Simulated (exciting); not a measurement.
**Energy of Pd along an even scaling of the cell**

System: Pd (Fm-3m, 1 atom in the cell).
Method: Kohn-Sham DFT of a periodic cell, PBEsol, all-electron LAPW+lo, shipped species files, no spin polarisation (exciting sodium).

The 7 runs differ only in the geometry, by an even scaling of the cell at fixed fractional positions. The structure derives from an entry of the Crystallography Open Database.

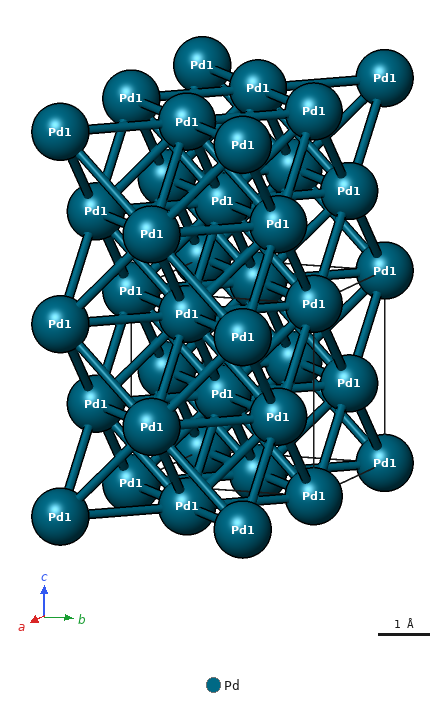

Figure 1. The structure of run 4 (ball-and-stick view of the cell 4 times as large as that of the calculation, set on its symmetry axes, repeated 2 × 1 × 2, seen slightly off an axis; atoms are numbered from 1 in the order of the input). An atom can appear more than once, as a periodic image.

**Input of run 4**
```
<input>
  <title>Pd</title>
  <structure speciespath="./" tshift="false">
    <crystal scale="1">
      <basevect>0.000000000000 3.678351901584 3.678351901584</basevect>
      <basevect>3.678351901584 0.000000000000 3.678351901584</basevect>
      <basevect>3.678351901584 3.678351901584 0.000000000000</basevect>
    </crystal>
    <species speciesfile="Pd.xml" rmt="2.3">
      <atom coord="0.000000000000 0.000000000000 0.000000000000"/>
    </species>
  </structure>
  <groundstate do="fromscratch" ngridk="12 12 12" rgkmax="9" gmaxvr="14" lmaxapw="10" lmaxmat="10" lmaxvr="8" xctype="GGA_PBE_SOL" stype="Fermi Dirac" swidth="0.00183747" nempty="12" ValenceRelativity="iora*" epsengy="1e-05" epspot="1e-05" maxscl="60" tforce="true" outputlevel="normal"/>
</input>
```

Command:
```bash
OMP_NUM_THREADS=1 exciting_smp
```

Run 6 has the same physical settings and fractional positions; its lattice vectors (Å) are:
```
   0.000000    1.972115    1.972115
   1.972115    0.000000    1.972115
   1.972115    1.972115    0.000000
```

**Results, with one run withheld**

| run | volume per atom (Å³) | free energy per atom, from the lowest run given (meV) |
| --- | --- | --- |
| 1 | 13.865 | 22.16 |
| 2 | 14.160 | 6.22 |
| 3 | 14.455 | 0.00 |
| 4 | 14.750 | 1.34 |
| 5 | 15.045 | 9.27 |
| 6 | 15.340 | ? |
| 7 | 15.635 | 41.91 |

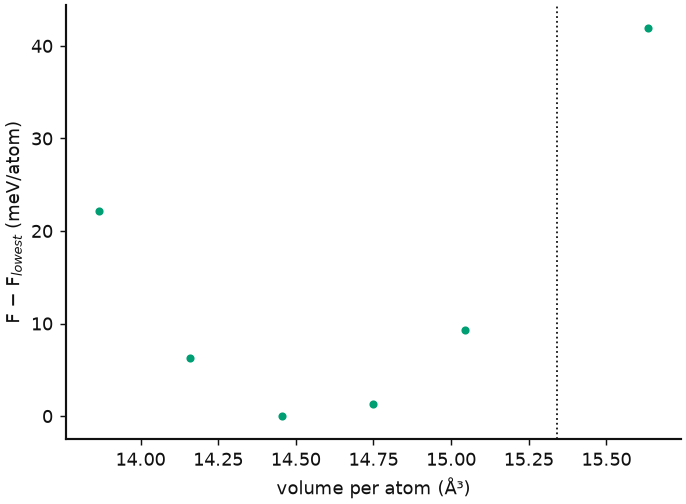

Figure 2. Free energy per atom of the runs given; the dotted line marks run 6.

Fit the runs given and predict run 6.

A cubic polynomial in V^(−2/3) (the Birch–Murnaghan form), fitted to the 6 runs given, misses them by at most 0.16 meV per atom. With x = V^(−2/3) − 0.16715 Å⁻², it reads F = −0.14994 − 971.71 x + 7.1613e+05 x² + 6.0768e+06 x³ (meV per atom). At run 6 it gives 23.21 meV per atom, and the run itself gives 22.17. The fit has its minimum at 14.545 Å³ per atom, where V d²F/dV² gives 201 GPa: the bulk modulus at this level, since symmetry fixes the shape and the positions.

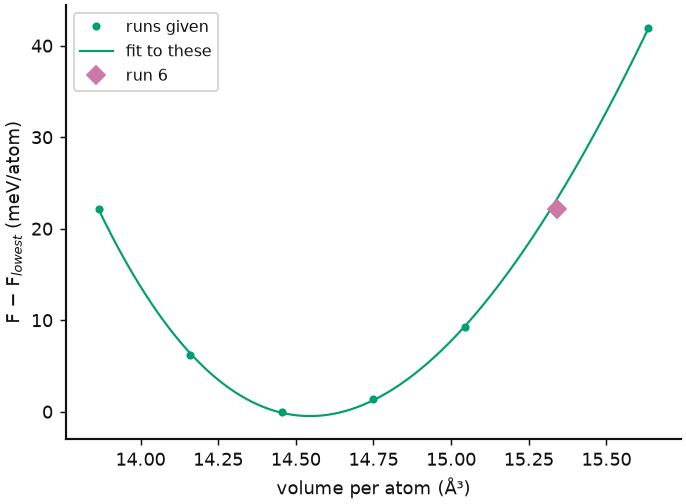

Figure 3. The fit and the withheld run.

**Some lines of the output (run 6)**
```
[...]
 Total energy                               :     -5044.61405766
 Fermi energy                               :         0.32336054
 DOS at Fermi energy (states/Ha/cell)       :        70.91395339
 Absolute change in total energy   (target) :  0.291720E-03  ( 0.100000E-04)
 Total energy                               :     -5044.61406005
 Fermi energy                               :         0.32336056
 DOS at Fermi energy (states/Ha/cell)       :        70.91397748
 Absolute change in total energy   (target) :  0.239594E-05  ( 0.100000E-04)
 Total energy                               :     -5044.61406628
 Fermi energy                               :         0.32336055
 DOS at Fermi energy (states/Ha/cell)       :        70.91395594
 Absolute change in total energy   (target) :  0.622499E-05  ( 0.100000E-04)
 Total energy                               :     -5044.61406190
 DOS at Fermi energy (states/Ha/cell)       :        70.91397157
```

Wall time of the runs: PBEsol equation of state (6 runs), 20 to 26 s each; PBEsol single point, 23 s. They ran on one thread of Arm Neoverse V1. Each time covers all that its run computed. The hosts were shared, so the times are rough.
